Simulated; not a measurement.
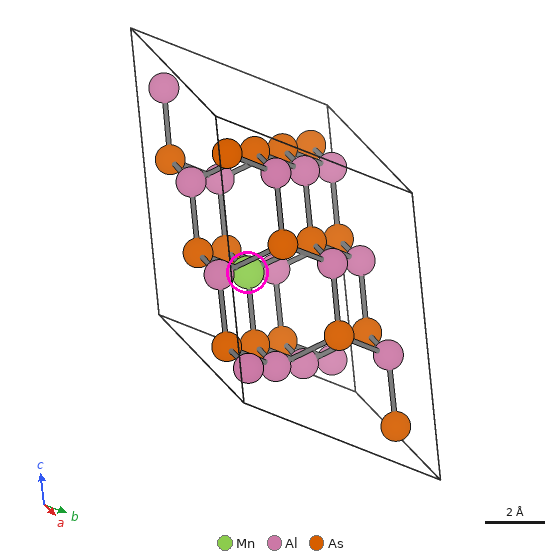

Crystal structure, ball-and-stick style, seen slightly off an axis. The parallelepiped is the supercell. The host is AlAs, in a cell of 32 sites, and the cell carries a charge of -1. A ring marks the defect's site.

Q: Spot the defect.

A: Manganese on an aluminium site (a substitutional impurity). It is bonded to four As in a tetrahedral arrangement at about 2.5 Å.

The calculation used DFT PBE, scalar-relativistic, plane waves, PAW, with a 420 eV plane-wave basis, a 2×2×2 grid in reciprocal space, Gaussian smearing of 0.01 eV, collinear spins.

Q: Does the defect carry a magnetic moment?

A: Yes, a net moment of 5.0 μB per cell in this solution.

The atoms were relaxed in the host's cell with the program, DFT PBE, scalar-relativistic, plane waves, PAW.

The PBE relaxation behind this (32 atoms in its input) took 59 s of wall time on 4 threads of Intel Xeon 6975P-C (Granite Rapids), with a peak memory of 3.1 GiB. The machine was shared, and the program was a development build.
